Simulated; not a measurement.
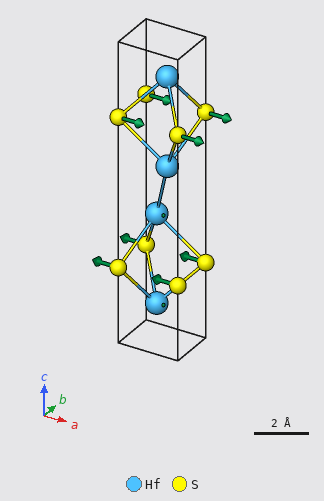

Lattice vibrations of crystalline Hf₂S, space group P6₃/mmc (No. 194), at the zone centre. The optical levels lie at 73 (×2), 84 (×2), 112 (×2), 118, 134, 153, 271 (×2), 278 (×2), 330, 330 cm⁻¹. One mode is drawn. Displacements are drawn as green arrows; their common scale and sign are arbitrary. The picture is a ball-and-stick view of the cell of the calculation, seen slightly off an axis.

All numbers below come from DFT LDA, scalar-relativistic, plane waves, PAW. Settings: plane-wave cutoff 420 eV; k-point mesh 12 × 12 × 4; occupations fermi dirac; smearing width 0.15 eV; no spin polarisation.

The frequencies depend somewhat on the k-mesh and the smearing.

To which level does it belong?

The level at 271 cm⁻¹. This is the E₂g mode (doubly degenerate; one member of the set is drawn), optical level 7 of 10, counted from below, Raman-active by symmetry. All motion is along a; atoms of one kind move against one another, with no net shift of any sublattice; the kinetic energy is shared as S 92 %, Hf 8 %.

A run of the LDA phonon calculation behind this took 6.4 min on 2 threads of Intel Xeon Platinum 8259CL (Skylake/Cascade Lake), with a peak memory of 3.8 GiB. The host was shared, so the time is rough. The program was a development build.
